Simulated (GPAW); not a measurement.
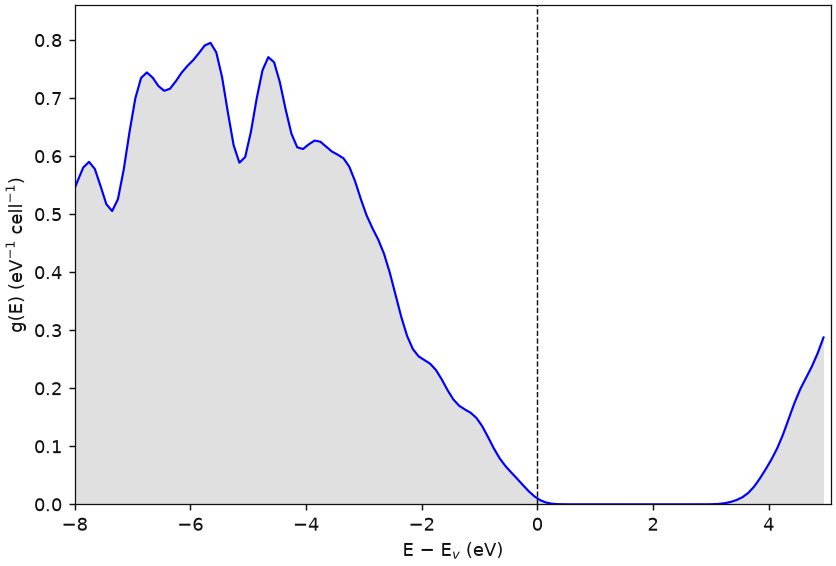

Density of states. Energies are counted from the top of the valence band. The DOS curve is built from the levels of the k mesh with Gaussians 0.55 eV wide, which also blur the band edges; ripples of that width can come from the mesh.

System: C, space group I4_1/amd (No. 141), 2 atoms in the primitive cell; a = 2.522 Å, c = 3.495 Å (tetragonal axes).

GPAW 26.7.0; PBEsol, PAW data sets generated in the run's folder for this functional, no spin polarisation, no spin-orbit coupling, 13×13×13 k mesh, 800 eV cutoff, Fermi-Dirac smearing of 0.05 eV.

**Metal or insulator, going by the density of states?**

There is a gap; over the k points computed it is 3.53 eV (indirect; the smallest direct gap on the k mesh is 5.24 eV).

The cell is under a strain of −2 % (uniaxial z). LDA, GGA and most meta-GGA functionals understate gaps. The cell is at 4 GPa in this functional.

Run time: the PBEsol band structure behind this (2 atoms in its input) took 1.7 min (wall time) on one thread of Intel Xeon at 2.5 GHz (Skylake/Cascade Lake). The host was shared with other jobs.
